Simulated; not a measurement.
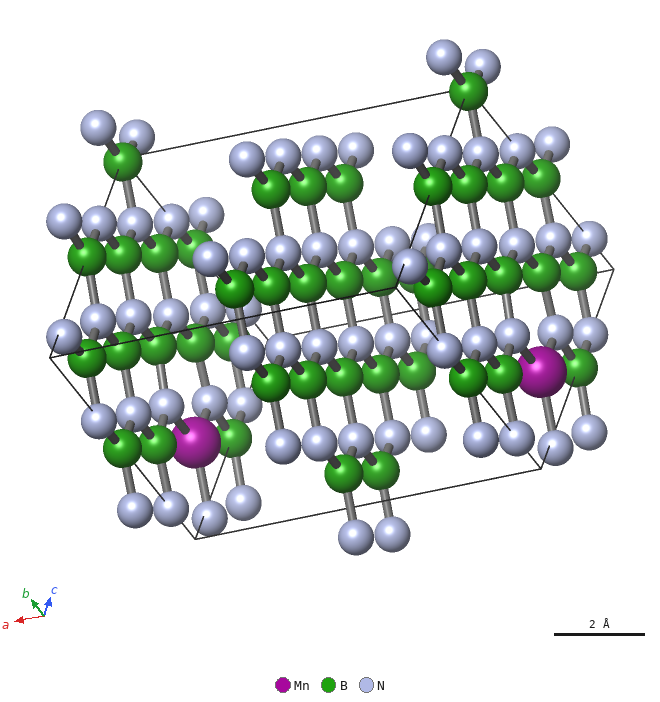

*The structure as given in the input (ball-and-stick view of the cell of the calculation, seen at an oblique angle; bonded neighbours outside the cell are drawn too).*

Near neighbours in the crystal (not all of them lie inside the picture): Mn has 3 N at 1.73 Å; B has 3 N at 1.38 to 1.47 Å; N has 2 B at 1.38 Å and 1 Mn at 1.73 Å; N has 3 B at 1.41 to 1.47 Å.

# Single-point calculation of MnB₂₃N₂₄ (charge −1) (part 1 of 2)

MnB₂₃N₂₄ (defect cell, 48 atoms in the cell, total charge −1), computed with DFT, PBE, plane waves, PAW, Ueff = 5 eV on Mn d, spin-polarised.

The structure derives from a Materials Project entry.

**The input**
```yaml
crystal:
  lattice:
    - [0.0, 0.0, 8.3612182313]
    - [7.5364148001, -4.3511511137, 0.0]
    - [1.0e-10, 8.7023022272, 0.0]
  atoms:
    - { symbol: Mn, position: [0.0, 0.1666666667, 0.3333333333], spin: 1.0 }
    - { symbol: B, position: [0.0, 0.6704442409, 0.3333333333] }
    - { symbol: B, position: [0.0, 0.5110782402, 0.5029786438] }
    - { symbol: B, position: [0.0, 0.3363119771, 0.6777449068] }
    - { symbol: B, position: [0.0, 0.1666666667, 0.8371109075] }
    - { symbol: B, position: [0.0, -0.0029786438, 0.5080995964] }
    - { symbol: B, position: [0.0, 0.8333333333, 0.6666666667] }
    - { symbol: B, position: [0.0, 0.6628890925, 0.8295557591] }
    - { symbol: B, position: [0.0, 0.5, 0.0] }
    - { symbol: B, position: [0.0, 0.3414329297, 0.1636880229] }
    - { symbol: B, position: [0.0, -0.0080995964, -0.0110782402] }
    - { symbol: B, position: [0.0, 0.8222550932, 0.1585670703] }
    - { symbol: B, position: [0.5, 0.0003697446, 0.1670364112] }
    - { symbol: B, position: [0.5, 0.500000997, 0.1667955817] }
    - { symbol: B, position: [0.5, 0.3329635888, 0.3333333333] }
    - { symbol: B, position: [0.5, 0.1666666667, 0.4996302554] }
    - { symbol: B, position: [0.5, 0.000128915, 0.6666676636] }
    - { symbol: B, position: [0.5, 0.8337426345, 0.3333333333] }
    - { symbol: B, position: [0.5, 0.6665387486, 0.499871085] }
    - { symbol: B, position: [0.5, 0.4995906988, 0.6662573655] }
    - { symbol: B, position: [0.5, 0.3332044183, 0.8332054153] }
    - { symbol: B, position: [0.5, 0.1666666667, 0.0004093012] }
    - { symbol: B, position: [0.5, 0.8333323364, 0.8334612514] }
    - { symbol: B, position: [0.5, 0.6667945847, -9.97e-07] }
    - { symbol: "N", position: [0.0, -0.03227618, 0.1343904867] }
    - { symbol: "N", position: [0.0, 0.5069078662, 0.1655109491] }
    - { symbol: "N", position: [0.0, 0.3656095133, 0.3333333333] }
    - { symbol: "N", position: [0.0, 0.1666666667, 0.53227618] }
    - { symbol: "N", position: [0.0, -0.0011557176, 0.6735745328] }
    - { symbol: "N", position: [0.0, 0.834785589, 0.3333333333] }
    - { symbol: "N", position: [0.0, 0.6747302504, 0.5011557176] }
    - { symbol: "N", position: [0.0, 0.4985477443, 0.665214411] }
    - { symbol: "N", position: [0.0, 0.3344890509, 0.8413969171] }
    - { symbol: "N", position: [0.0, 0.1666666667, 0.0014522557] }
    - { symbol: "N", position: [0.0, 0.8264254672, 0.8252697496] }
    - { symbol: "N", position: [0.0, 0.6586030829, -0.0069078662] }
    - { symbol: "N", position: [0.5, 0.1666666667, 0.1665537294] }
    - { symbol: "N", position: [0.5, 0.6666666853, 0.1666629953] }
    - { symbol: "N", position: [0.5, 0.499981283, 0.3333333333] }
    - { symbol: "N", position: [0.5, 0.3334462706, 0.5001129373] }
    - { symbol: "N", position: [0.5, 0.1666666667, 0.6666479497] }
    - { symbol: "N", position: [0.5, -0.0001129373, 0.3333333333] }
    - { symbol: "N", position: [0.5, 0.8333370234, 0.5000036714] }
    - { symbol: "N", position: [0.5, 0.666666648, 0.6666629766] }
    - { symbol: "N", position: [0.5, 0.4999963099, 0.8333333147] }
    - { symbol: "N", position: [0.5, 0.3333370047, 3.6901e-06] }
    - { symbol: "N", position: [0.5, -3.6714e-06, 0.833333352] }
    - { symbol: "N", position: [0.5, 0.8333520503, 1.8717e-05] }
  host:
    lattice:
      - [2.5121382667, 0.0, 0.0]
      - [-1.2560691333, 2.1755755568, 0.0]
      - [0.0, 0.0, 8.3612182313]
    atoms:
      - { symbol: B, position: [0.0, 0.0, 0.0] }
      - { symbol: B, position: [0.3333333333, 0.6666666667, 0.5] }
      - { symbol: "N", position: [0.3333333333, 0.6666666667, 0.0] }
      - { symbol: "N", position: [0.6666666667, 0.3333333333, 0.5] }
total_charge: -1
basis:
  ecutwfc: 420
  xc_grid: 2
kpoints:
  mp_grid: { grid: [3, 3, 3], shift: [0.0, 0.0, 0.0] }
hamiltonian:
  xc: pbe
  hubbard: { sites: [{ species: Mn, l: d, u_eff: 5.0 }], double_counting: amf }
scf:
  occupations: { method: gaussian, width: 0.01 }
  algorithm: density_mixing
output:
  forces: true
  eigenvalues: true
magnetization:
  spin_polarized: true
```

Launch command:
```bash
dft run input.yaml --threads 4 --pin off --max-ram 8192MiB --backend cpu --events-out ev --progress --plain --runs-dir out
```

**What the program printed**
```
Mn: projections on atomic orbitals take those of the free atom [Ne] 3s2 3p6 3d5 4s2, of charge +0.00 (hamiltonian.pseudopotentials.projection_atoms); the dataset's partial waves leave at most 9.0e-7 of an orbital's norm unspanned inside its sphere
B: projections on atomic orbitals take those of the free atom [He] 2s2 2p1, of charge +0.00 (hamiltonian.pseudopotentials.projection_atoms); the dataset's partial waves leave at most 3.0e-9 of an orbital's norm unspanned inside its sphere
N: projections on atomic orbitals take those of the free atom [He] 2s2 2p3, of charge +0.00 (hamiltonian.pseudopotentials.projection_atoms); the dataset's partial waves leave at most 9.3e-9 of an orbital's norm unspanned inside its sphere
Engine: dft, aarch64-unknown-linux-gnu
Pseudopotentials: kind: paw
Pseudopotential: Mn, paw, valence charge 15, recommended cutoff 420 eV (normal), Mn.paw
Pseudopotential: B, paw, valence charge 3, recommended cutoff 420 eV (normal), B.paw
Pseudopotential: N, paw, valence charge 5, recommended cutoff 420 eV (normal), N.paw
Functional definition: PBE
  parameter kappa = 0.804
  parameter beta = 0.06672455060314922
  exchange = pbe_x(kappa = kappa, mu = beta*pi^2/3)
  correlation = pbe_c(beta = beta)
Crystal: 48 atoms, lattice volume = 548.363 Å³
Basis set: ecut = 420 eV, 10725 PW (Γ), exchange–correlation on 120×120×120 points (8 copies of the dense FFT grid, shifted against one another)
Bands: 151, of which v1, the nominal top of the filled ones, is band 103 counted from 1 (102 counted from 0)
Symmetry: 12 space group operations
Space group: P-62m (ITA 189), of the structure as read, at distance tolerance 8.2e-5 Å
Magnetic group: BNS 189.221 (UNI 1451), of the structure as read, at distance tolerance 8.2e-5 Å
k-points: 6 of 27 (time reversal used)
Non-local potential: Mn, projectors of the file, l = 0: 3, l = 1: 2, l = 2: 3, l = 3: 1
Non-local potential: B, projectors of the file, l = 0: 2, l = 1: 2, l = 2: 1
Non-local potential: N, projectors of the file, l = 0: 2, l = 1: 2, l = 2: 1
PAW form: soft (Blöchl's): semilocal exchange-correlation on the pseudo side does not see the compensation charge
PAW one-centre angular grid: Mn, 590 points (default); XC on 64 Gauss nodes
PAW one-centre angular grid: B, 110 points (default); XC on 64 Gauss nodes
PAW one-centre angular grid: N, 110 points (default); XC on 64 Gauss nodes
Starting moments: Σ|m| = 1 μB on 1 of 48 sites
Initial wavefunctions: pseudopotential atomic-orbital guess
Functional: x = pbe(κ = 0.804, μ = 0.2195149727645171), c = pbe(β = 0.06672455060314922)
SCF iter   1: F=—  HF=-16798.238191 eV  |F-HF|=—  |Δ(HF+E_count)|=         —  Δρ=1.25e-1 (↑1.01e-1 ↓1.25e-1)  dr2=4.34e2  dr2_m=1.06e0  M=0.028 μB ∫|m|=0.121 μB  β_m=0.30  ethr=3.10e-3  ⟨swp⟩=7.0  Hψ=8692  notcnv=0  defer=204
preconditioner: auto → Kerker (q_TF=auto, 2.316 Å⁻¹)  [metal: Δε(μ)=0.000 eV  Ē_g=16.138 eV  σ=0.010 eV  W_gap=0.00  n_scr=108 (ndim 8)  ℏωp=22.3 eV  f_vac=0.098  D(μ)=25.58/eV (n_scr^D=216)]
spin=Collinear: Kerker preconditioning applied to the charge; magnetization (m = ρ↑ − ρ↓) channel mixes plain (no charge-response kernel on spin).
SCF iter   2: F=—  HF=-16771.069585 eV  |F-HF|=—  |Δ(HF+E_count)|=    2.72e1  Δρ=7.18e-2 (↑7.18e-2 ↓7.05e-2)  dr2=9.87e1  dr2_m=9.13e-2  M=1.122 μB ∫|m|=1.195 μB  β_m=1.00  ethr=3.10e-3  ⟨swp⟩=5.3  Hψ=5066  notcnv=0  defer=482
SCF iter   3: F=—  HF=-16758.999958 eV  |F-HF|=—  |Δ(HF+E_count)|=    1.21e1  Δρ=3.45e-2 (↑3.45e-2 ↓3.41e-2)  dr2=3.08e1  dr2_m=3.61e-2  M=1.000 μB ∫|m|=1.084 μB  β_m=1.00  ethr=3.10e-3  ⟨swp⟩=4.3  Hψ=4755  notcnv=0  defer=496
SCF iter   4: F=—  HF=-16751.339727 eV  |F-HF|=—  |Δ(HF+E_count)|=    7.66e0  Δρ=2.00e-2 (↑2.00e-2 ↓1.97e-2)  dr2=1.36e1  dr2_m=1.62e-3  M=1.000 μB ∫|m|=1.068 μB  β_m=1.00  ethr=3.10e-3  ⟨swp⟩=4.0  Hψ=3520  notcnv=0  defer=483
SCF iter   5: F=—  HF=-16749.552882 eV  |F-HF|=—  |Δ(HF+E_count)|=    1.79e0  Δρ=1.05e-2 (↑1.01e-2 ↓1.05e-2)  dr2=4.16e0  dr2_m=2.13e-2  M=1.000 μB ∫|m|=1.067 μB  β_m=1.00  ethr=3.10e-3  ⟨swp⟩=2.9  Hψ=2235  notcnv=0  defer=482
SCF iter   6: F=—  HF=-16748.627384 eV  |F-HF|=—  |Δ(HF+E_count)|=   9.25e-1  Δρ=8.44e-3 (↑8.44e-3 ↓8.25e-3)  dr2=1.72e0  dr2_m=9.31e-4  M=1.000 μB ∫|m|=1.070 μB  β_m=1.00  ethr=2.03e-3  ⟨swp⟩=4.3  Hψ=3456  notcnv=0  defer=486
SCF iter   7: F=—  HF=-16748.670001 eV  |F-HF|=—  |Δ(HF+E_count)|=   4.26e-2  Δρ=4.37e-3 (↑4.37e-3 ↓4.35e-3)  dr2=8.62e-1  dr2_m=1.42e-3  M=1.000 μB ∫|m|=1.110 μB  β_m=1.00  ethr=8.37e-4  ⟨swp⟩=3.7  Hψ=1712  notcnv=0  defer=488
SCF iter   8: F=—  HF=-16748.787772 eV  |F-HF|=—  |Δ(HF+E_count)|=   1.18e-1  Δρ=3.28e-3 (↑3.28e-3 ↓3.01e-3)  dr2=3.19e-1  dr2_m=3.25e-4  M=1.000 μB ∫|m|=1.133 μB  β_m=1.00  ethr=4.21e-4  ⟨swp⟩=4.2  Hψ=2855  notcnv=0  defer=483
SCF iter   9: F=—  HF=-16748.821710 eV  |F-HF|=—  |Δ(HF+E_count)|=   3.39e-2  Δρ=2.41e-3 (↑2.41e-3 ↓1.95e-3)  dr2=1.98e-1  dr2_m=6.64e-4  M=1.000 μB ∫|m|=1.163 μB  β_m=1.00  ethr=1.56e-4  ⟨swp⟩=3.6  Hψ=1732  notcnv=0  defer=477
SCF iter  10: F=—  HF=-16748.831068 eV  |F-HF|=—  |Δ(HF+E_count)|=   9.36e-3  Δρ=1.71e-3 (↑1.50e-3 ↓1.71e-3)  dr2=7.16e-2  dr2_m=7.33e-4  M=1.000 μB ∫|m|=1.213 μB  β_m=1.00  ethr=9.67e-5  ⟨swp⟩=3.6  Hψ=2790  notcnv=0  defer=479
SCF iter  11: F=—  HF=-16748.837642 eV  |F-HF|=—  |Δ(HF+E_count)|=   6.57e-3  Δρ=1.14e-3 (↑9.61e-4 ↓1.14e-3)  dr2=5.86e-2  dr2_m=1.65e-4  M=1.000 μB ∫|m|=1.244 μB  β_m=1.00  ethr=3.49e-5  ⟨swp⟩=3.1  Hψ=2187  notcnv=0  defer=474
SCF iter  12: F=—  HF=-16748.824749 eV  |F-HF|=—  |Δ(HF+E_count)|=   1.29e-2  Δρ=7.05e-4 (↑7.05e-4 ↓6.48e-4)  dr2=1.75e-2  dr2_m=3.26e-5  M=1.000 μB ∫|m|=1.260 μB  β_m=0.30  ethr=2.86e-5  ⟨swp⟩=4.1  Hψ=2767  notcnv=0  defer=476
Mixer restart at iter 12: flushing history
spin-set hold released at iteration 12 (site moments contracting): the magnetisation degrees of freedom join the quasi-Newton model from the next iteration; the mixer history was flushed
SCF iter  13: F=—  HF=-16748.830856 eV  |F-HF|=—  |Δ(HF+E_count)|=   6.11e-3  Δρ=5.50e-4 (↑5.19e-4 ↓5.50e-4)  dr2=1.40e-2  dr2_m=1.35e-4  M=1.000 μB ∫|m|=1.278 μB  β_m=0.65  ethr=8.54e-6  ⟨swp⟩=3.1  Hψ=2178  notcnv=0  defer=474
preconditioner: auto → Resta (q_TF=auto, 2.316 Å⁻¹)  ε∞=3.2  [insulator: Δε(μ)=0.090 eV  Ē_g=14.974 eV  σ=0.010 eV  W_gap=0.73  n_scr=108 (ndim 8)  ℏωp=22.3 eV  f_vac=0.223  D(μ)=19.87/eV (n_scr^D=150)  ε∞_Penn≈3.2]
spin=Collinear: Resta preconditioning applied to the charge; magnetization (m = ρ↑ − ρ↓) channel mixes plain (no charge-response kernel on spin).
SCF iter  14: F=—  HF=-16748.840072 eV  |F-HF|=—  |Δ(HF+E_count)|=   9.22e-3  Δρ=1.20e-3 (↑9.45e-4 ↓1.20e-3)  dr2=3.00e-2  dr2_m=1.55e-4  M=1.000 μB ∫|m|=1.285 μB  β_m=0.58  ethr=6.85e-6  ⟨swp⟩=3.8  Hψ=2848  notcnv=0  defer=473
SCF iter  15: F=—  HF=-16748.839978 eV  |F-HF|=—  |Δ(HF+E_count)|=   9.37e-5  Δρ=6.19e-4 (↑2.32e-4 ↓6.19e-4)  dr2=4.81e-3  dr2_m=3.76e-4  M=1.000 μB ∫|m|=1.344 μB  β_m=0.64  ethr=6.85e-6  ⟨swp⟩=4.3  Hψ=3475  notcnv=0  defer=473
SCF iter  16: F=—  HF=-16748.840242 eV  |F-HF|=—  |Δ(HF+E_count)|=   2.64e-4  Δρ=1.39e-3 (↑8.29e-5 ↓1.39e-3)  dr2=1.91e-2  dr2_m=2.23e-3  M=1.010 μB ∫|m|=1.428 μB  β_m=0.82  ethr=2.35e-6  ⟨swp⟩=2.9  Hψ=2077  notcnv=0  defer=473  recentre
SCF iter  17: F=—  HF=-16748.840274 eV  |F-HF|=—  |Δ(HF+E_count)|=   3.16e-5  Δρ=1.03e-3 (↑8.14e-5 ↓1.03e-3)  dr2=1.08e-2  dr2_m=1.19e-3  M=1.002 μB ∫|m|=1.433 μB  β_m=0.91  ethr=2.35e-6  ⟨swp⟩=2.1  Hψ=1456  notcnv=0  defer=472
SCF iter  18: F=—  HF=-16748.840289 eV  |F-HF|=—  |Δ(HF+E_count)|=   1.54e-5  Δρ=5.07e-4 (↑8.62e-5 ↓5.07e-4)  dr2=2.66e-3  dr2_m=2.67e-4  M=1.000 μB ∫|m|=1.398 μB  β_m=0.80  ethr=2.35e-6  ⟨swp⟩=3.2  Hψ=1810  notcnv=0  defer=472
SCF iter  19: F=—  HF=-16748.840203 eV  |F-HF|=—  |Δ(HF+E_count)|=   8.59e-5  Δρ=1.29e-4 (↑1.99e-5 ↓1.29e-4)  dr2=1.71e-4  dr2_m=1.96e-5  M=1.000 μB ∫|m|=1.409 μB  β_m=0.88  ethr=1.30e-6  ⟨swp⟩=2.1  Hψ=1436  notcnv=0  defer=472
SCF iter  20: F=—  HF=-16748.840219 eV  |F-HF|=—  |Δ(HF+E_count)|=   1.57e-5  Δρ=5.51e-5 (↑1.48e-5 ↓5.51e-5)  dr2=3.60e-5  dr2_m=3.61e-6  M=1.000 μB ∫|m|=1.417 μB  β_m=0.75  ethr=8.33e-8  ⟨swp⟩=2.1  Hψ=1483  notcnv=0  defer=472
SCF iter  21: F=—  HF=-16748.840470 eV  |F-HF|=—  |Δ(HF+E_count)|=   2.51e-4  Δρ=2.27e-5 (↑4.20e-6 ↓2.27e-5)  dr2=5.67e-6  dr2_m=7.54e-7  M=1.000 μB ∫|m|=1.416 μB  β_m=0.83  ethr=1.76e-8  ⟨swp⟩=1.8  Hψ=1654  notcnv=0  defer=472
SCF iter  22: F=—  HF=-16748.840470 eV  |F-HF|=—  |Δ(HF+E_count)|=   1.70e-7  Δρ=2.40e-5 (↑2.69e-6 ↓2.40e-5)  dr2=6.51e-6  dr2_m=6.69e-7  M=1.000 μB ∫|m|=1.417 μB  β_m=0.72  ethr=2.76e-9  ⟨swp⟩=2.2  Hψ=1575  notcnv=0  defer=472
SCF iter  23: F=—  HF=-16748.840470 eV  |F-HF|=—  |Δ(HF+E_count)|=   1.33e-7  Δρ=2.80e-6 (↑1.40e-6 ↓2.80e-6)  dr2=1.10e-7  dr2_m=4.34e-9  M=1.000 μB ∫|m|=1.416 μB  β_m=0.59  ethr=2.76e-9  ⟨swp⟩=2.0  Hψ=1370  notcnv=0  defer=472
SCF iter  24: F=—  HF=-16748.840470 eV  |F-HF|=—  |Δ(HF+E_count)|=   5.09e-9  Δρ=5.65e-6 (↑5.70e-7 ↓5.65e-6)  dr2=3.54e-7  dr2_m=3.81e-8  M=1.000 μB ∫|m|=1.416 μB  β_m=0.59  ethr=4.88e-11  ⟨swp⟩=24.2  Hψ=15267  notcnv=0
SCF iter  25: F=-16748.840470 eV  HF=-16748.840470 eV  |F-HF|=3.81e-9  |Δ(HF+E_count)|=   6.93e-9  Δρ=8.26e-7 (↑2.76e-7 ↓8.26e-7)  dr2=5.82e-9  dr2_m=9.67e-10  M=1.000 μB ∫|m|=1.416 μB  ethr=4.88e-11  ⟨swp⟩=2.0  Hψ=4441  notcnv=0
SCF 1 converged in 25 iterations: F = -16748.840470 eV  dr2 = 5.82e-9
  greatest PAW one-centre occupation: 1.001 electrons in one spin orbital (limit 2), on the Mn atom at site 0 (counted from 0), in its partial waves of l = 1
```

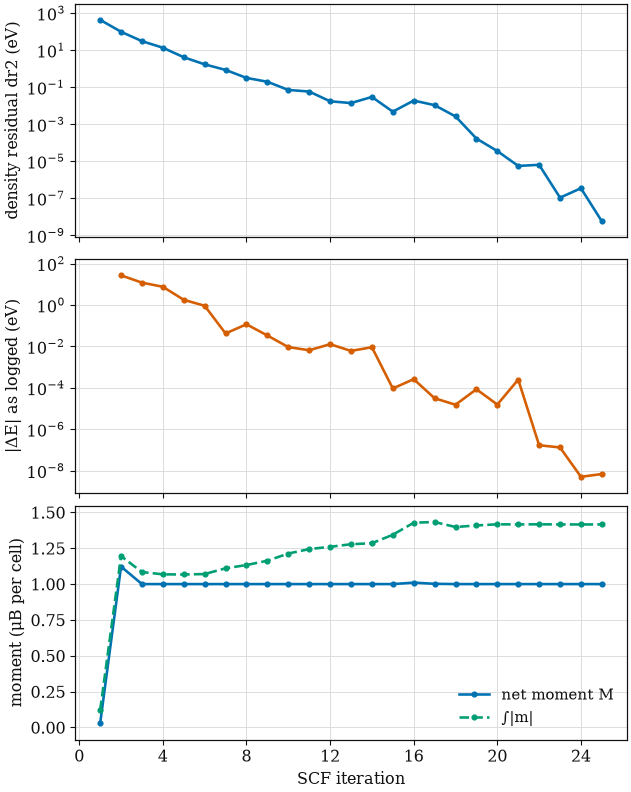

*Convergence of the self-consistent field: density residual dr2, size of the energy change and magnetic moment against the SCF iteration.*

The residual falls unevenly and jumps up by a factor of two or more 3 times on the way down. The net moment goes from 0.0 to 1.0 μB per cell.

```
SCF converged after 25 iterations
Magnetization: 1.0000 μB (103.0000 up, 102.0000 down)
Absolute magnetization: 1.4314 μB (∫|ρ↑−ρ↓|, with the PAW one-centre terms)
Spin contamination: 0.1760 ħ² per cell (⟨S²⟩ above its minimum at these occupations)
Per-site moments (μB) at R_I (Å): [(0.7700747830701169, 0.7141450707130031), (-0.0030191684800342468, 0.5899360830104621), (-0.0027318785362990825, 0.5705544417638696), (-0.002731878536299158, 0.5705544417638696), (-0.0030191684800342402, 0.5899360830104623), (-0.002731878536299146, 0.5705544417638695), (-0.0007883030226599931, 0.5821322595474747), (-0.0030191684800341713, 0.5899360830104623), (-0.0007883030226599973, 0.5821322595474747), (-0.0027318785362991987, 0.5705544417638696), (-0.0027318785362991814, 0.5705544417638697), (-0.0027318785362991037, 0.5705544417638694), (-0.0015141772220182489, 0.5978242308101401), (-0.0015356730347880713, 0.5978558986478913), (-0.0015141772220182864, 0.5978242308101399), (-0.001514177222018335, 0.5978242308101401), (-0.0015356730347880919, 0.5978558986478911), (-0.0007934751469657804, 0.5964085988686167), (-0.0015356730347881188, 0.5978558986478913), (-0.0007934751469658161, 0.5964085988686166), (-0.0015356730347881222, 0.5978558986478913), (-0.0007934751469658785, 0.5964085988686167), (-0.001535673034788081, 0.5978558986478916), (-0.0015356730347881016, 0.5978558986478909), (0.021929146894087925, 0.5705544417638694), (0.0034990647973036264, 0.582132259547475), (0.02192914689408797, 0.5705544417638696), (0.021929146894087873, 0.5705544417638695), (0.0034990647973035605, 0.5821322595474747), (0.0025938385533521807, 0.5899360830104621), (0.003499064797303594, 0.5821322595474747), (0.002593838553352033, 0.5899360830104623), (0.0034990647973035744, 0.5821322595474747), (0.002593838553352, 0.5899360830104623), (0.003499064797303612, 0.5821322595474749), (0.0034990647973036685, 0.5821322595474749), (0.0008167083836643429, 0.5964085988686167), (0.0005574879827677184, 0.5985033699680974), (0.0008592161701181488, 0.5978558986478913), (0.0008167083836642899, 0.5964085988686166), (0.0008592161701181807, 0.5978558986478911), (0.0008167083836642065, 0.5964085988686167), (0.0005574879827676866, 0.5985033699680966), (0.0005574879827677156, 0.5985033699680973), (0.000557487982767624, 0.5985033699680968), (0.0005574879827677356, 0.5985033699680969), (0.0005574879827676725, 0.5985033699680967), (0.0008592161701182042, 0.5978558986478909)]
Free energy (F): -16748.840470 eV
Harris-Foulkes:  -16748.840470 eV  (|F-HF|=3.81e-9)
Internal energy: -16748.839370 eV  (E = F + TS)
E sigma→0 (E₀):  -16748.839920 eV
Entropy (-TS):   -0.001100 eV (-0.023 meV/atom)
Fermi energy:    7.053932 eV
```

The run behind this (48 atoms in its input) needed 96 s of wall time on 4 threads of Arm Neoverse V1, with a peak memory of 2.4 GiB. The machine was shared with other jobs. The program was a development build.
